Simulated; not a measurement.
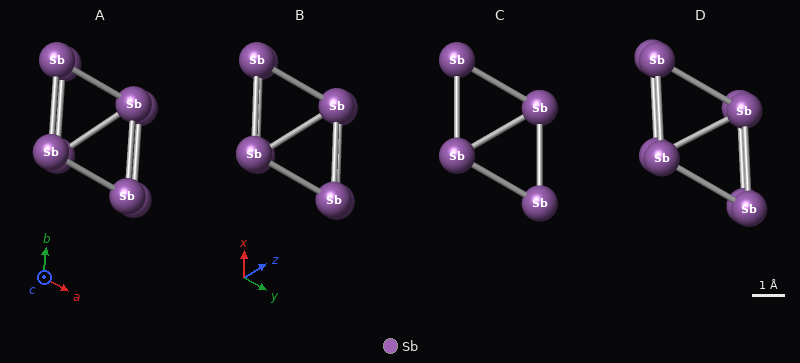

Frames of a one-coordinate scan of crystalline Sb (Im-3m). x, y and z are the Cartesian axes of the input. A ball-and-stick model of the cell of the calculation, seen along the c axis.

Theory: DFT PBE+D3(BJ), scalar-relativistic, plane waves, PAW. Set-up: plane-wave cutoff 420 eV; k-point mesh 18 × 18 × 18; occupations gaussian; smearing width 0.15 eV; no spin polarisation. Energies (free energies at the smearing named) are counted from the cell as listed in its source, which wasn't relaxed.

### Which coordinate changes from frame to frame?

The cell is strained along y alone, with the atoms kept at their fractional coordinates. In the frames the strain is −0.15 (A), −0.075 (B), 0.00 (C), 0.1125 (D). Their energies are 196.9 meV/atom, 40.1 meV/atom, 0.0 meV/atom, 86.6 meV/atom.

Cost: 6 of the runs behind this (PBE+D3(BJ) single point) took 3 to 8.7 s of wall time each (median 7.4 s), on one thread (processor not recorded). The program was a development build.
